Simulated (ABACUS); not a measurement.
# TaC: band-structure run (part 1 of 2)

System: TaC (Fm-3m, 2 atoms in the cell).
Method: Kohn-Sham DFT of a periodic cell, PBEsol, GBRV ultrasoft 1.5 PBEsol, no spin polarisation (ABACUS 3.10.1).

The structure derives from an entry of the Crystallography Open Database. It belongs to a series of runs on one base structure; here: bands on the converged density.

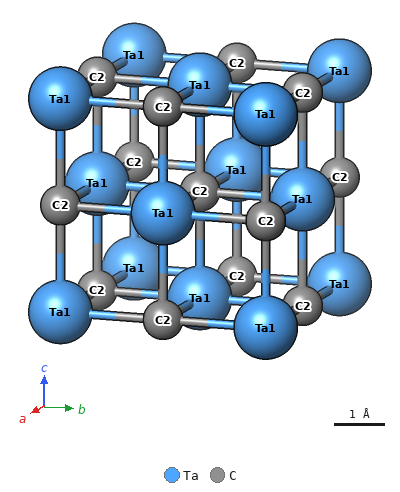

The input geometry (ball-and-stick view of the cell 4 times as large as that of the calculation, set on its symmetry axes, seen slightly off an axis; atoms are numbered from 1 in the order of the input). Near neighbours in the crystal (not all of them lie inside the picture): Ta has 6 C at 2.22 Å; C has 6 Ta at 2.22 Å.

### The input
```
INPUT_PARAMETERS
suffix              TaC
calculation         nscf
basis_type          pw
pseudo_dir          ./
symmetry            -1
dft_functional      pbesol
ecutwfc             40.0
pseudo_rcut         10
nspin               1
nbands              19
ks_solver           dav
smearing_method     fd
smearing_sigma      0.00367493
scf_thr             1e-08
scf_nmax            100
mixing_type         broyden
mixing_beta         0.7
ecutrho             320.0
init_chg            file
pw_diag_thr         1e-07
out_band            1
kpar                4
```

### File STRU
```
ATOMIC_SPECIES
Ta 180.9479 ta_pbesol_v1.uspp.F.UPF
C 12.0110 c_pbesol_v1.2.uspp.F.UPF

LATTICE_CONSTANT
1.8897261246

LATTICE_VECTORS
0.0000000000 2.2230000000 2.2230000000
2.2230000000 0.0000000000 2.2230000000
2.2230000000 2.2230000000 0.0000000000

ATOMIC_POSITIONS
Cartesian

Ta
0.0
1
0.0000000000 0.0000000000 0.0000000000 1 1 1

C
0.0
1
2.2230000000 2.2230000000 2.2230000000 1 1 1
```

### File KPT
```
K_POINTS
12
Line
0.00000000 0.00000000 0.00000000 10 // G
0.50000000 0.00000000 0.50000000 10 // X
0.50000000 0.25000000 0.75000000 10 // W
0.37500000 0.37500000 0.75000000 10 // K
0.00000000 0.00000000 0.00000000 10 // G
0.50000000 0.50000000 0.50000000 10 // L
0.62500000 0.25000000 0.62500000 10 // U
0.50000000 0.25000000 0.75000000 10 // W
0.50000000 0.50000000 0.50000000 10 // L
0.37500000 0.37500000 0.75000000 1 // K
0.62500000 0.25000000 0.62500000 10 // U
0.50000000 0.00000000 0.50000000 1 // X
```

Hardware: 4 threads of Intel Xeon @ 2.90GHz (Ice Lake), 16 GiB of memory available, shared host.

Launched with:
```bash
OMP_NUM_THREADS=1 mpirun -np 4 abacus > log
```

### Output
```
ABACUS v3.10.1

               Atomic-orbital Based Ab-initio Computation at UStc

 ------------------------------------------------------------------------------------

 READING GENERAL INFORMATION
                           global_out_dir = OUT.TaC/
                           global_in_card = INPUT
                               pseudo_dir = ./
                              orbital_dir =
                                    DSIZE = 4
                                    GSIZE = 1

 READING UNITCELL INFORMATION
                                    ntype = 2
                  lattice constant (Bohr) = 1.88973
              lattice constant (Angstrom) = 1

 READING ATOM TYPE 1
                               atom label = Ta
                      L=0, number of zeta = 1
                      L=1, number of zeta = 1
                      L=2, number of zeta = 1
             number of atom for this type = 1

 READING ATOM TYPE 2
                               atom label = C
                      L=0, number of zeta = 1
                      L=1, number of zeta = 1
                      L=2, number of zeta = 1
             number of atom for this type = 1

                        TOTAL ATOM NUMBER = 2
CARTESIAN COORDINATES ( UNIT =       1.889726124600 Bohr ).
    atom                   x                   y                   z     mag                  vx                  vy                  vz
tauc_Ta1            0.0000000000        0.0000000000        0.0000000000  0.0000        0.0000000000        0.0000000000        0.0000000000
tauc_C1            2.2230000000        2.2230000000        2.2230000000  0.0000        0.0000000000        0.0000000000        0.0000000000

                          Volume (Bohr^3) = 148.267
                             Volume (A^3) = 21.9709

 Lattice vectors: (Cartesian coordinate: in unit of a_0)
                   +0              +2.223              +2.223
               +2.223                  +0              +2.223
               +2.223              +2.223                  +0
 Reciprocal vectors: (Cartesian coordinate: in unit of 2 pi/a_0)
            -0.224921           +0.224921           +0.224921
            +0.224921           -0.224921           +0.224921
            +0.224921           +0.224921           -0.224921
 The esolver type has been set to : ksdft_pw

                PAO radial cut off (Bohr) = 10

 Read in pseudopotential file is ta_pbesol_v1.uspp.F.UPF
                     pseudopotential type = US
          exchange-correlation functional = PBEsol
                 nonlocal core correction = 1
                        valence electrons = 13
                                     lmax = 3
                           number of zeta = 5
                     number of projectors = 7
                           L of projector = 0
                           L of projector = 0
                           L of projector = 1
                           L of projector = 1
                           L of projector = 2
                           L of projector = 2
                           L of projector = 3
 XC functional updated to : pbesol
          exchange-correlation functional = PBESOL
                PAO radial cut off (Bohr) = 10

 Read in pseudopotential file is c_pbesol_v1.2.uspp.F.UPF
                     pseudopotential type = US
          exchange-correlation functional = PBEsol
                 nonlocal core correction = 1
                        valence electrons = 4
                                     lmax = 1
                           number of zeta = 2
                     number of projectors = 4
                           L of projector = 0
                           L of projector = 0
                           L of projector = 1
                           L of projector = 1
 XC functional updated to : pbesol
          exchange-correlation functional = PBESOL
     initial pseudo atomic orbital number = 17

 SETUP THE ELECTRONS NUMBER
            electron number of element Ta = 13
      total electron number of element Ta = 13
             electron number of element C = 4
       total electron number of element C = 4
            AUTOSET number of electrons:  = 17
                           occupied bands = 9
                                   NBANDS = 19
                                   NLOCAL = 18

%%%%%%%%%%%%%%%%%%%%%%%%%%%%%%%%%%%%%%%%%%%%%%%%%%%%%%%%%%%%%%%%%%%%%%%%%%%%%%%%%%%%%%%%%%%%%%%%%%%%%%%%%%
 Warning: the number of valence electrons in pseudopotential > 5 for Ta: [Xe] 4f14 5d3 6s2
 Pseudopotentials with additional electrons can yield (more) accurate outcomes, but may be less efficient.
 If you're confident that your chosen pseudopotential is appropriate, you can safely ignore this warning.
%%%%%%%%%%%%%%%%%%%%%%%%%%%%%%%%%%%%%%%%%%%%%%%%%%%%%%%%%%%%%%%%%%%%%%%%%%%%%%%%%%%%%%%%%%%%%%%%%%%%%%%%%%

 SETUP THE PLANE WAVE BASIS
 energy cutoff for charge/potential (unit:Ry) = 160
            fft grid for charge/potential = [ 24, 24, 24 ]
                        fft grid division = [ 1, 1, 1 ]
        big fft grid for charge/potential = [ 36, 36, 36 ]
                                     nbxx = 46656
                                     nrxx = 13824

 SETUP PLANE WAVES FOR CHARGE/POTENTIAL
                    number of plane waves = 5029
                         number of sticks = 379

 PARALLEL PW FOR CHARGE/POTENTIAL
     PROC   COLUMNS(POT)             PW
        1            379           5029
 --------------- sum -------------------
        1            379           5029
                            number of |g| = 97
                                  max |g| = 14.3169
                                  min |g| = 0

 energy cutoff for dense charge/potential (unit:Ry) = 320
      fft grid for dense charge/potential = [ 36, 36, 36 ]
                                     nrxx = 46656

 SETUP PLANE WAVES FOR dense CHARGE/POTENTIAL
                    number of plane waves = 14331
                         number of sticks = 769

 PARALLEL PW FOR dense CHARGE/POTENTIAL
     PROC   COLUMNS(POT)             PW
        1            769          14331
 --------------- sum -------------------
        1            769          14331
                            number of |g| = 193
                                  max |g| = 28.8867
                                  min |g| = 0

----------- Double Check Mixing Parameters Begin ------------
mixing_type: broyden
mixing_beta: 0.7
mixing_gg0: 1
mixing_gg0_min: 0.1
mixing_ndim: 8
----------- Double Check Mixing Parameters End ------------

 SETUP K-POINTS
                                    nspin = 1
                                   nkstot = 102
K-POINTS DIRECT COORDINATES
 KPOINTS    DIRECT_X    DIRECT_Y    DIRECT_Z  WEIGHT
       1  0.00000000  0.00000000  0.00000000  1.0000
       2  0.05000000  0.00000000  0.05000000  1.0000
       3  0.10000000  0.00000000  0.10000000  1.0000
       4  0.15000000  0.00000000  0.15000000  1.0000
       5  0.20000000  0.00000000  0.20000000  1.0000
       6  0.25000000  0.00000000  0.25000000  1.0000
       7  0.30000000  0.00000000  0.30000000  1.0000
       8  0.35000000  0.00000000  0.35000000  1.0000
       9  0.40000000  0.00000000  0.40000000  1.0000
      10  0.45000000  0.00000000  0.45000000  1.0000
      11  0.50000000  0.00000000  0.50000000  1.0000
      12  0.50000000  0.02500000  0.52500000  1.0000
      13  0.50000000  0.05000000  0.55000000  1.0000
      14  0.50000000  0.07500000  0.57500000  1.0000
      15  0.50000000  0.10000000  0.60000000  1.0000
      16  0.50000000  0.12500000  0.62500000  1.0000
      17  0.50000000  0.15000000  0.65000000  1.0000
      18  0.50000000  0.17500000  0.67500000  1.0000
      19  0.50000000  0.20000000  0.70000000  1.0000
      20  0.50000000  0.22500000  0.72500000  1.0000
      21  0.50000000  0.25000000  0.75000000  1.0000
      22  0.48750000  0.26250000  0.75000000  1.0000
      23  0.47500000  0.27500000  0.75000000  1.0000
      24  0.46250000  0.28750000  0.75000000  1.0000
      25  0.45000000  0.30000000  0.75000000  1.0000
      26  0.43750000  0.31250000  0.75000000  1.0000
      27  0.42500000  0.32500000  0.75000000  1.0000
      28  0.41250000  0.33750000  0.75000000  1.0000
      29  0.40000000  0.35000000  0.75000000  1.0000
      30  0.38750000  0.36250000  0.75000000  1.0000
[... 72 further k points ...]

           k-point number in this process = 26
       minimum distributed K point number = 25

[... K-POINTS CARTESIAN COORDINATES: 26 rows ...]

[... K-POINTS DIRECT COORDINATES: 26 rows ...]

 SETUP PLANE WAVES FOR WAVE FUNCTIONS
     energy cutoff for wavefunc (unit:Ry) = 40
              fft grid for wave functions = [ 24, 24, 24 ]
                    number of plane waves = 941
                         number of sticks = 121

 PARALLEL PW FOR WAVE FUNCTIONS
     PROC   COLUMNS(POT)             PW
        1            121            941
 --------------- sum -------------------
        1            121            941

 SETUP NONLOCAL PSEUDOPOTENTIALS IN PLANE WAVE BASIS
 Ta non-local projectors:
 projector 1 L=0
 projector 2 L=0
 projector 3 L=1
 projector 4 L=1
 projector 5 L=2
 projector 6 L=2
 projector 7 L=3
 C non-local projectors:
 projector 1 L=0
 projector 2 L=0
 projector 3 L=1
 projector 4 L=1
      TOTAL NUMBER OF NONLOCAL PROJECTORS = 33

 Init Non-Local PseudoPotential table :
 Init Non-Local-Pseudopotential done.

                                     npwx = 648

 Make real space PAO into reciprocal space.
       max mesh points in Pseudopotential = 743
     dq(describe PAO in reciprocal space) = 0.01
                                    max q = 763
```

Time and hardware: the ABACUS run behind this (2 atoms in its input, one SCF iteration) took 4 s on 4 MPI ranks of Intel Xeon Platinum 8375C (Ice Lake). The machine was shared, so the time is rough.
